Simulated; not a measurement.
Run report: Se, field-gradient calculation

System: Se (R-3, 6 atoms in the cell).
Method: DFT, PBE, PAW with the program's default frozen-core files, scalar-relativistic, no spin polarisation.

The structure derives from an entry of the Crystallography Open Database. Its volume is 0.94 times that of the source entry. It belongs to a series of runs on one base structure; here: volume scaled by 0.94, PAW files. Figures and captions count atoms from 1; the log counts them from 0 in places.

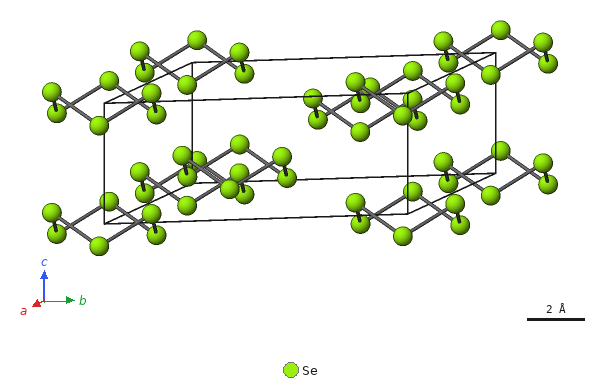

Fig. 1: The structure (ball-and-stick view of the cell 3 times as large as that of the calculation, set on its symmetry axes, seen slightly off an axis).

## Key numbers

- outcome: converged
- space group (tolerance 0.01 Å): R-3 (148)
- electrons treated: 96
- free energy: −32813.8686 eV
- Fermi energy: 8.029 eV
- gap on the k-point mesh: 1.31 eV
- pressure: 6.85 GPa
- field gradient V_zz (10²¹ V/m²): Se −55.75, Se −55.75, Se −55.75, Se −55.75, Se −55.75, Se −55.75
- largest force (length of the vector): 1.242 eV/Å
- hardware: 2 threads of Intel Xeon (Sapphire Rapids), 64 GiB of memory available, shared host
- wall time: 10 s (CPU time 20 s)
- peak memory: 0.68 GiB

## Notes

The cell is under a pressure of 6.8 GPa at this level, so it is not at its volume of zero pressure.

## The input
```yaml
crystal:
  lattice:
    - [5.5650285483, 3.2129707304, 1.4461923599]
    - [-5.5650285483, 3.2129707304, 1.4461923599]
    - [0.0, -6.4259414609, 1.4461923599]
  atoms:
    - { symbol: Se, position: [0.28066, 0.16251, 0.91818] }
    - { symbol: Se, position: [0.91818, 0.28066, 0.16251] }
    - { symbol: Se, position: [0.16251, 0.91818, 0.28066] }
    - { symbol: Se, position: [0.71934, 0.83749, 0.08182] }
    - { symbol: Se, position: [0.08182, 0.71934, 0.83749] }
    - { symbol: Se, position: [0.83749, 0.08182, 0.71934] }
kpoints:
  mp_grid: { grid: [6, 6, 6] }
scf:
  occupations: { method: fermi_dirac, width: 0.01 }
hamiltonian:
  xc: pbe
  pseudopotentials: { kind: paw }
output:
  forces: true
  stress: true
  eigenvalues: true
  efg: { contact_densities: true }
  write_density: true
  write_potential: true
  elf: true
  volumetric_format: npy
```

Launch command:
```bash
dft run input.yaml --threads 2 --pin off --max-ram 6144MiB --backend cpu --events-out ev --progress --plain --runs-dir out
```

## What the program printed
```
Engine: dft, x86_64-unknown-linux-gnu
Pseudopotentials: kind: paw
Pseudopotential: Se, paw, valence charge 16, recommended cutoff 420 eV (normal), Se.paw
Functional definition: PBE
  parameter kappa = 0.804
  parameter beta = 0.06672455060314922
  exchange = pbe_x(kappa = kappa, mu = beta*pi^2/3)
  correlation = pbe_c(beta = beta)
Crystal: 6 atoms, lattice volume = 155.150 Å³
Basis set: ecut = 420 eV, 3005 PW (Γ), exchange–correlation on 90×90×90 points (8 copies of the dense FFT grid, shifted against one another)
Bands: 58, of which v1, the nominal top of the filled ones, is band 48 counted from 1 (47 counted from 0)
Symmetry: 6 space group operations
Space group: R-3 (ITA 148), of the structure as read, at distance tolerance 5.4e-5 Å
k-points: 40 of 216
Non-local potential: Se, projectors of the file, l = 0: 2, l = 1: 2, l = 2: 3, l = 3: 1
PAW form: soft (Blöchl's): semilocal exchange-correlation on the pseudo side does not see the compensation charge
PAW one-centre angular grid: Se, 590 points (default); XC on 64 Gauss nodes
Initial density: superposition of atomic densities (neutral atoms: chi_scale 0, normalization atom), corrected by the library's trained network
Initial wavefunctions: pseudopotential atomic-orbital guess
Functional: x = pbe(κ = 0.804, μ = 0.2195149727645171), c = pbe(β = 0.06672455060314922)
SCF iter   1: F=—  HF=-32813.867398 eV  |F-HF|=—  |Δ(HF+E_count)|=         —  Δρ=2.08e-3  dr2=4.75e-3  ethr=1.77e-3  ⟨swp⟩=6.1  Hψ=8602  notcnv=0  defer=1
preconditioner: auto → Resta (q_TF=auto, 2.519 Å⁻¹)  ε∞=3.7  [insulator: Δε(μ)=1.309 eV  Ē_g=10.811 eV  σ=0.010 eV  W_gap=1.00  n_scr=42 (ndim 8)  ℏωp=17.9 eV  f_vac=0.071  D(μ)=0.00/eV (n_scr^D=0)  ε∞_Penn≈3.7]
SCF iter   2: F=—  HF=-32813.867586 eV  |F-HF|=—  |Δ(HF+E_count)|=   1.88e-4  Δρ=1.11e-3  dr2=1.11e-3  ethr=4.95e-6  ⟨swp⟩=2.9  Hψ=4659  notcnv=0  defer=160
SCF iter   3: F=—  HF=-32813.868470 eV  |F-HF|=—  |Δ(HF+E_count)|=   8.84e-4  Δρ=2.24e-4  dr2=5.42e-5  ethr=1.16e-6  ⟨swp⟩=2.0  Hψ=3119  notcnv=0  defer=160
SCF iter   4: F=—  HF=-32813.868532 eV  |F-HF|=—  |Δ(HF+E_count)|=   6.16e-5  Δρ=7.95e-5  dr2=1.04e-5  ethr=5.64e-8  ⟨swp⟩=2.0  Hψ=4080  notcnv=0  defer=160
SCF iter   5: F=—  HF=-32813.868548 eV  |F-HF|=—  |Δ(HF+E_count)|=   1.63e-5  Δρ=2.52e-5  dr2=1.38e-6  ethr=1.08e-8  ⟨swp⟩=2.0  Hψ=2880  notcnv=0  defer=160
SCF iter   6: F=-32813.868550 eV  HF=-32813.868550 eV  |F-HF|=1.20e-7  |Δ(HF+E_count)|=   2.18e-6  Δρ=6.12e-6  dr2=7.82e-8  ethr=1.04e-10  ⟨swp⟩=10.6  Hψ=16613  notcnv=0
SCF 1 converged in 6 iterations: F = -32813.868550 eV  dr2 = 7.82e-8
  greatest PAW one-centre occupation: 1.000 electrons in one spin orbital (limit 2), on the Se atom at site 5 (counted from 0), in its partial waves of l = 2
SCF converged after 6 iterations
Free energy (F): -32813.868550 eV
Harris-Foulkes:  -32813.868550 eV  (|F-HF|=1.20e-7)
Internal energy: -32813.868550 eV  (E = F + TS)
E sigma→0 (E₀):  -32813.868550 eV
Fermi energy:    8.028659 eV
--- Per-component energies (eV) ---
  E_band       = -2398.966463
  E_kinetic    = 710.828936
  E_local      = -15381.629290  (includes V_loc(G=0)·N_el)
  E_nonlocal   = -3567.091066
  E_hartree    = 7560.176906
  E_xc         = -624.908153
  E_vxc        = -588.408200  (∫ρ·V_xc dr)
  E_paw        = -11471.230133  (= ΣΔE_a)
  E_vpaw       = 1306.970639  (= ΣTr[D̂ρ^β])
  E_aug_tail   = -0.003570  (compensation charges beyond the density's cutoff)
  E_ewald      = -10040.012179
  E_smearing   = -0.000000  (= −TS)
  E_closure    = 0.000000  (closes the sum)
  Σ components = -32813.868550   (vs F -32813.868550, Δ=0.00e0)
--- Forces (eV/Å), atoms counted from 1 ---
  atom   1  Se     0.31984340     0.85993265     0.83715609
  atom   2  Se    -0.90464522    -0.15297381     0.83715609
  atom   3  Se     0.58480182    -0.70695884     0.83715609
  atom   4  Se    -0.31984340    -0.85993265    -0.83715609
  atom   5  Se     0.90464522     0.15297381    -0.83715609
  atom   6  Se    -0.58480182     0.70695884    -0.83715609
  max |Σ_I F_I| component: 1.11e-16 eV/Å
--- Stress (GPa, compression-positive) ---
        7.733761      -0.000001      -0.000000
        0.000001       7.733761       0.000000
        0.000000       0.000000       5.077221
  P = ⅓ Tr σ = 6.8482 GPa (68.482 kbar)
--- PAW observables at the nuclei: V_zz in 10²¹ V/m², potentials from the cell's mean, atoms counted from 1 ---
  atom   1  Se V_zz =   -55.747224   η = 0.3123   by run symmetry: allowed
            electrostatic potential = -4708.337327 V   contact ρ = 262899.932633 e/Å³
  atom   2  Se V_zz =   -55.747224   η = 0.3123   by run symmetry: allowed
            electrostatic potential = -4708.337327 V   contact ρ = 262899.932632 e/Å³
  atom   3  Se V_zz =   -55.747224   η = 0.3123   by run symmetry: allowed
            electrostatic potential = -4708.337327 V   contact ρ = 262899.932633 e/Å³
  atom   4  Se V_zz =   -55.747224   η = 0.3123   by run symmetry: allowed
            electrostatic potential = -4708.337327 V   contact ρ = 262899.932633 e/Å³
  atom   5  Se V_zz =   -55.747224   η = 0.3123   by run symmetry: allowed
            electrostatic potential = -4708.337327 V   contact ρ = 262899.932632 e/Å³
  atom   6  Se V_zz =   -55.747224   η = 0.3123   by run symmetry: allowed
            electrostatic potential = -4708.337327 V   contact ρ = 262899.932633 e/Å³
--- Band table (eV; the first three rows and the last of 40) ---
  k-point 0: bands = ["-40.8254", "-40.7974", "-40.7974", "-40.7602", "-40.7591", "-40.7591", "-40.7370", "-40.7370", "-40.7326", "-40.7154", "-40.7154", "-40.6774", "-40.5514", "-40.5485", "-40.5485", "-40.5447", "-40.5447", "-40.5444", "-40.4997", "-40.4981", "-40.4981", "-40.4948", "-40.4948", "-40.4930", "-40.4726", "-40.4556", "-40.4556", "-40.4344", "-40.4344", "-40.4260", "-8.8866", "-6.9960", "-6.9960", "-4.6014", "-4.6014", "-2.7356", "1.3587", "2.1640", "2.7970", "2.7970", "4.5949", "4.5949", "5.0378", "5.9455", "6.5229", "6.5229", "6.6253", "6.6253", "9.2854", "9.2854", "10.2125", "10.3034", "10.3034", "10.5134", "13.8669", "13.9190", "13.9190", "14.2574"]
  k-point 1: bands = ["-40.8256", "-40.7973", "-40.7971", "-40.7602", "-40.7591", "-40.7590", "-40.7370", "-40.7370", "-40.7325", "-40.7156", "-40.7154", "-40.6773", "-40.5514", "-40.5485", "-40.5485", "-40.5447", "-40.5447", "-40.5444", "-40.4997", "-40.4982", "-40.4981", "-40.4947", "-40.4947", "-40.4930", "-40.4726", "-40.4558", "-40.4555", "-40.4344", "-40.4342", "-40.4262", "-8.8044", "-7.0521", "-7.0028", "-4.6036", "-4.4976", "-2.7710", "1.4875", "2.0756", "2.4919", "2.6468", "4.2082", "4.5855", "4.6132", "6.2044", "6.3467", "6.5194", "6.8580", "6.9690", "9.0068", "9.2347", "9.8503", "10.4213", "10.5301", "10.9231", "13.4733", "13.9246", "14.1849", "14.3723"]
  k-point 2: bands = ["-40.8259", "-40.7972", "-40.7966", "-40.7603", "-40.7592", "-40.7590", "-40.7371", "-40.7370", "-40.7324", "-40.7160", "-40.7155", "-40.6772", "-40.5514", "-40.5486", "-40.5485", "-40.5447", "-40.5446", "-40.5443", "-40.4997", "-40.4983", "-40.4981", "-40.4946", "-40.4945", "-40.4930", "-40.4725", "-40.4560", "-40.4553", "-40.4344", "-40.4339", "-40.4266", "-8.6177", "-7.1765", "-7.0173", "-4.6057", "-4.2820", "-2.8941", "1.5705", "1.9054", "2.4565", "2.5752", "3.3578", "4.1941", "4.3988", "5.8165", "6.3894", "6.5125", "6.9417", "6.9698", "9.2316", "9.3361", "9.6575", "10.5682", "10.6772", "11.1729", "13.8235", "14.1028", "14.6003", "14.9361"]
  k-point 39: bands = ["-40.8256", "-40.7970", "-40.7970", "-40.7601", "-40.7593", "-40.7593", "-40.7370", "-40.7370", "-40.7324", "-40.7154", "-40.7154", "-40.6778", "-40.5512", "-40.5487", "-40.5487", "-40.5447", "-40.5447", "-40.5443", "-40.4999", "-40.4980", "-40.4980", "-40.4946", "-40.4946", "-40.4930", "-40.4734", "-40.4549", "-40.4549", "-40.4340", "-40.4340", "-40.4273", "-8.3332", "-7.2571", "-7.2571", "-4.6467", "-4.6467", "-2.1121", "1.7076", "2.1351", "2.1351", "3.1008", "3.5799", "3.5799", "3.7824", "5.7521", "5.7521", "5.9657", "5.9657", "7.3829", "8.9106", "8.9106", "9.2737", "11.0953", "11.9727", "11.9727", "14.2446", "14.2446", "15.1471", "16.2656"]
```

## File rho_z.tsv
```
# z_ang	rho[e/angstrom^3]
# format = dft-planar-average/11
# lattice	5.565028548	3.212970730	1.446192360
# lattice	-5.565028548	3.212970730	1.446192360
# lattice	0.000000000	-6.425941461	1.446192360
# sites	6
# site	34	0.657508123	-4.476278692	1.968773969
# site	34	3.547817000	2.807558084	1.968773969
# site	34	-4.205325123	1.668720608	1.968773969
# site	34	-0.657508123	4.476278692	2.369803111
# site	34	-3.547817000	-2.807558084	2.369803111
# site	34	4.205325123	-1.668720608	2.369803111
0.000000	6.996244e-1
0.146370	7.254503e-1
0.292741	7.918316e-1
0.439111	8.722307e-1
0.585482	9.397027e-1
0.731852	9.783241e-1
0.878222	9.837384e-1
1.024593	9.584757e-1
1.170963	9.112294e-1
1.317334	8.576296e-1
1.463704	8.132565e-1
1.610074	7.808272e-1
1.756445	7.456529e-1
1.902815	6.871738e-1
2.049186	5.969094e-1
2.195556	4.859213e-1
2.341926	3.758838e-1
2.488297	2.842062e-1
2.634667	2.169641e-1
2.781038	1.719184e-1
2.927408	1.441065e-1
3.073778	1.287241e-1
3.220149	1.220513e-1
3.366519	1.220513e-1
3.512890	1.287241e-1
3.659260	1.441065e-1
3.805630	1.719184e-1
3.952001	2.169641e-1
4.098371	2.842062e-1
4.244742	3.758838e-1
4.391112	4.859213e-1
4.537482	5.969094e-1
4.683853	6.871738e-1
4.830223	7.456529e-1
4.976594	7.808272e-1
5.122964	8.132565e-1
5.269334	8.576296e-1
5.415705	9.112294e-1
5.562075	9.584757e-1
5.708446	9.837384e-1
5.854816	9.783241e-1
6.001186	9.397027e-1
6.147557	8.722307e-1
6.293927	7.918316e-1
6.440298	7.254503e-1
```

## File v_z.tsv
```
# z_ang	v_es[eV]	v_tot[eV]
# format = dft-planar-average/11
# xc	pbe
# density_cutoff_ev	1680
# datasets	Se=:simpson_from_first_knot:soft
# lattice	5.565028548	3.212970730	1.446192360
# lattice	-5.565028548	3.212970730	1.446192360
# lattice	0.000000000	-6.425941461	1.446192360
# sites	6
# site	34	0.657508123	-4.476278692	1.968773969
# site	34	3.547817000	2.807558084	1.968773969
# site	34	-4.205325123	1.668720608	1.968773969
# site	34	-0.657508123	4.476278692	2.369803111
# site	34	-3.547817000	-2.807558084	2.369803111
# site	34	4.205325123	-1.668720608	2.369803111
0.000000	3.536004e0	-7.269569e0
0.146370	3.578508e0	-7.220959e0
0.292741	3.682947e0	-7.097224e0
0.439111	3.814975e0	-6.929046e0
0.585482	3.968579e0	-6.714889e0
0.731852	4.162292e0	-6.427997e0
0.878222	4.409099e0	-6.054263e0
1.024593	4.687433e0	-5.621500e0
1.170963	4.962048e0	-5.168678e0
1.317334	5.229480e0	-4.697440e0
1.463704	5.518440e0	-4.179643e0
1.610074	5.856681e0	-3.592427e0
1.756445	6.255954e0	-2.928339e0
1.902815	6.708972e0	-2.200906e0
2.049186	7.190281e0	-1.446446e0
2.195556	7.670683e0	-7.000942e-1
2.341926	8.132004e0	2.329896e-2
2.488297	8.563500e0	7.106805e-1
2.634667	8.943957e0	1.322732e0
2.781038	9.254050e0	1.819760e0
2.927408	9.500436e0	2.201689e0
3.073778	9.688580e0	2.477846e0
3.220149	9.795077e0	2.628255e0
3.366519	9.795077e0	2.628255e0
3.512890	9.688580e0	2.477846e0
3.659260	9.500436e0	2.201689e0
3.805630	9.254050e0	1.819760e0
3.952001	8.943957e0	1.322732e0
4.098371	8.563500e0	7.106805e-1
4.244742	8.132004e0	2.329896e-2
4.391112	7.670683e0	-7.000942e-1
4.537482	7.190281e0	-1.446446e0
4.683853	6.708972e0	-2.200906e0
4.830223	6.255954e0	-2.928339e0
4.976594	5.856681e0	-3.592427e0
5.122964	5.518440e0	-4.179643e0
5.269334	5.229480e0	-4.697440e0
5.415705	4.962048e0	-5.168678e0
5.562075	4.687433e0	-5.621500e0
5.708446	4.409099e0	-6.054263e0
5.854816	4.162292e0	-6.427997e0
6.001186	3.968579e0	-6.714889e0
6.147557	3.814975e0	-6.929046e0
6.293927	3.682947e0	-7.097224e0
6.440298	3.578508e0	-7.220959e0
```

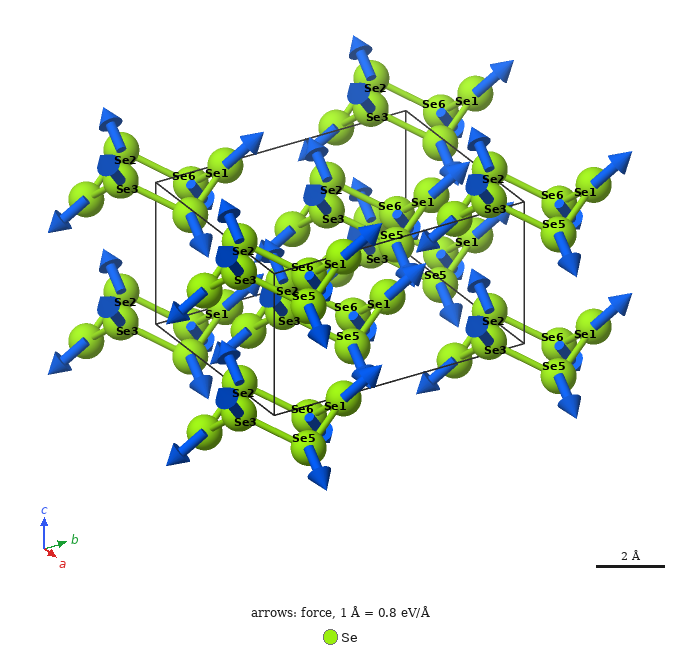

Fig. 2: Forces on the atoms as blue arrows (ball-and-stick view of the cell 3 times as large as that of the calculation, set on its symmetry axes, seen slightly off an axis; atoms are numbered from 1 in the order of the input). The largest act on all 6 Se atoms (1.24 eV/Å). The geometry is not a stationary point of this energy.

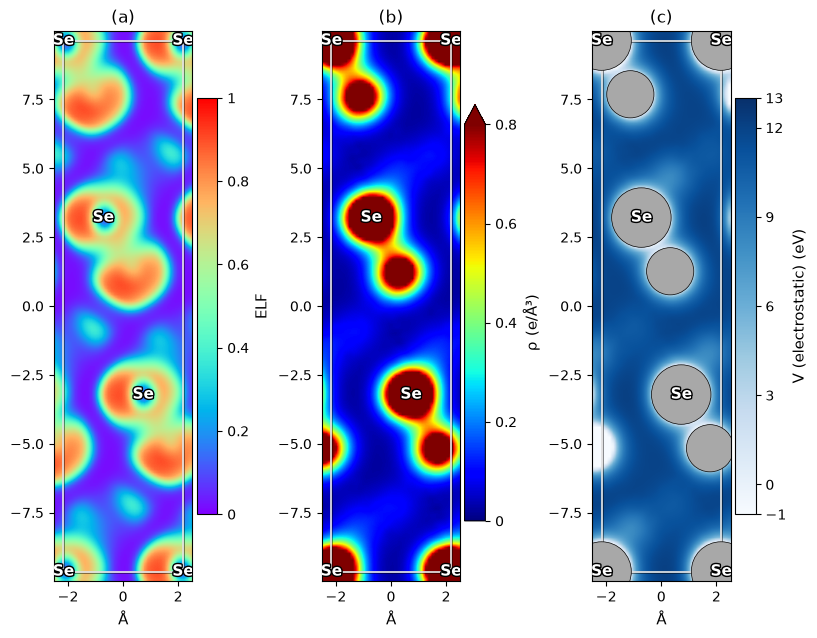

Fig. 3: (a) ELF; (b) valence charge density (pseudo); (c) electrostatic potential energy of an electron on the (110) plane of the conventional cell. Grey discs, where drawn, cover atomic cores. The section cuts through Se sites. Away from the nuclei the density in this plane falls to 0.02 e/Å³ at its lowest. Outside the cores the potential energy rises away from the atoms and is highest about 2.0 Å from the nearest atoms; outside the discs it spans about 12 eV, and its zero is arbitrary. The plotted fields are those of the smooth pseudo-waves, so they aren't physical inside the PAW spheres.

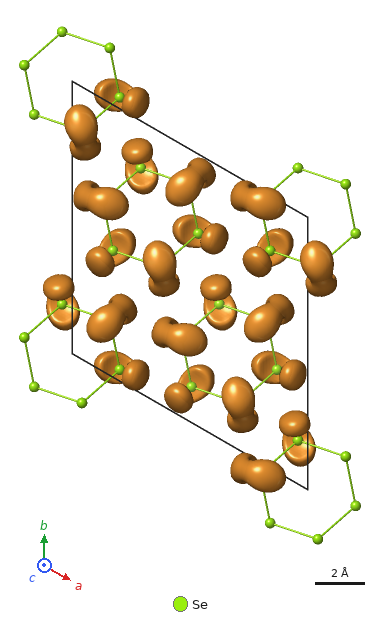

Fig. 4: Isosurface of the ELF at 0.8 (orange), seen along the c axis. Core shells and regions of very low density are left out. Sticks mark near contacts. The outline is the cell set on symmetry axes.
